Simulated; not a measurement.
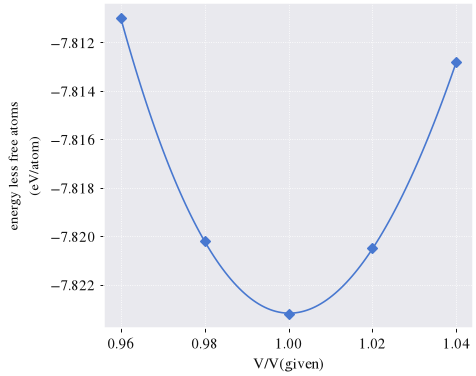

The plot gives the computed energy less free atoms against V/V(given).

Calculation: periodic Kohn-Sham DFT of a crystal at fixed atoms, scaled to the stated factor times the given cell; pressure positive in compression, energy less spherical unpolarised free atoms. Level: PBE, collinear spin. The state reached is without moments.

> For which of these solids was it computed?
A. Cr, P6_3/mmc (No. 194), 11.9 Å³/atom
B. GaNi, Pm-3m (No. 221), 12.0 Å³/atom
C. Fe, Fd-3m (No. 227), 14.5 Å³/atom

C, Fe: energy less free atoms from −7.8232 eV/atom to −7.8110 eV/atom, V0 14.46 Å³/atom, B0 156 GPa. The others give: Cr, energy less free atoms from −9.1485 eV/atom to −9.1142 eV/atom, V0 11.91 Å³/atom, B0 236 GPa; GaNi, energy less free atoms from −5.3592 eV/atom to −5.3017 eV/atom, V0 12.43 Å³/atom, B0 153 GPa.

For Cr, limits of the calculation: the moment on Cr can depend on the start; the atomic fractions, and in a volume scan the shape, are frozen while scaling, which makes layered, chain and framework solids too stiff.

For Fe, limits of the calculation: the moment on Fe can depend on the start.

For GaNi, limits of the calculation: the moment on Ni can depend on the start.

Run times: 15 timed runs behind this (inputs of 2 atoms) took 41 to 77 s of wall time each (median 52 s), on one thread (processor not recorded). The program was a development build.
